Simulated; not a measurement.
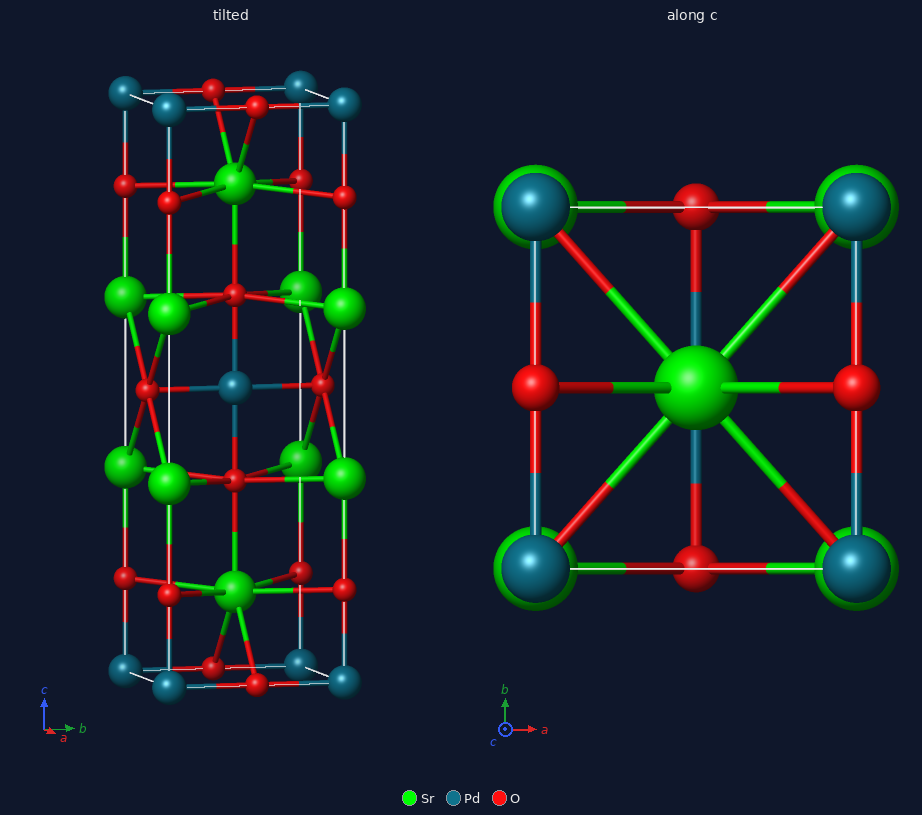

An orthographic ball-and-stick view of the structure, slightly off an axis and along the c axis. Atoms at the boundary of the conventional unit cell (the box) are drawn once for each face, edge or corner they touch. Cell: a = 3.58 Å, b = 4.03 Å, c = 12.86 Å, α = 90.00°, β = 90.00°, γ = 90.00°.

Origin of the cell: a structure as deposited in the Crystallography Open Database. Earlier steps of the study may have refined or changed the cell and positions. A calculation with the program used it as input.

Characterise what is shown.

Answer. Its composition is Sr2PdO3. It takes space group Immm (No. 71) on a body-centred orthorhombic lattice. Content of the cell: 4 Sr, 2 Pd, 6 O (Z = 2). Sr is coordinated by seven O at about 2.5 to 2.7 Å. Each Pd atom is coordinated by four O in a square planar arrangement at about 2.0 Å. O takes two kinds of site: 2d with four Sr and two Pd in a distorted octahedral arrangement (about 2.6 Å to Sr, 2.0 Å to Pd); 4i with five Sr and one Pd in a distorted octahedral arrangement (about 2.5 to 2.7 Å to Sr, 2.1 Å to Pd). With all bonds counted the structure is a three-dimensional framework. Leaving out the bonds to Sr, what remains is PdO3 chains along [010].

Setup: DFT PBEsol, scalar-relativistic, plane waves, PAW; a basis cut at 420 eV, k-points about 0.17 Å⁻¹ apart, Gaussian smearing of 0.01 eV, no spin polarisation.

What does the calculation say: metal or gapped?

Answer. A semiconductor at this level, with a gap of 0.13 eV, indirect.

What charge does Bader's analysis assign to each element?

Answer. Sr +1.52 e; Pd +0.64 e; O -1.26 to -1.16 e.

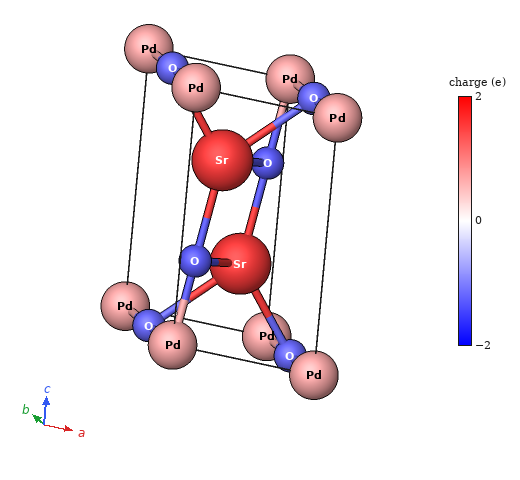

The atoms coloured by those charges. The run's cell of 6 atoms is drawn in a reduced setting, so axes and origin can differ from the first picture.

Does this geometry sit at a stationary point of the energy?

Answer. No. The largest force is 0.23 eV/Å, on O. The pressure is -5.1 GPa, so the cell would contract.

The PBEsol single point behind this (6 atoms in its input) took 3.5 min on one thread of Intel Xeon 6975P-C (Granite Rapids). The command was `dft run input.yaml --threads 1 --pin off --max-ram 2560MiB --backend cpu --events-out ev --progress --plain --runs-dir out`. The host was shared, and the program was a development build.
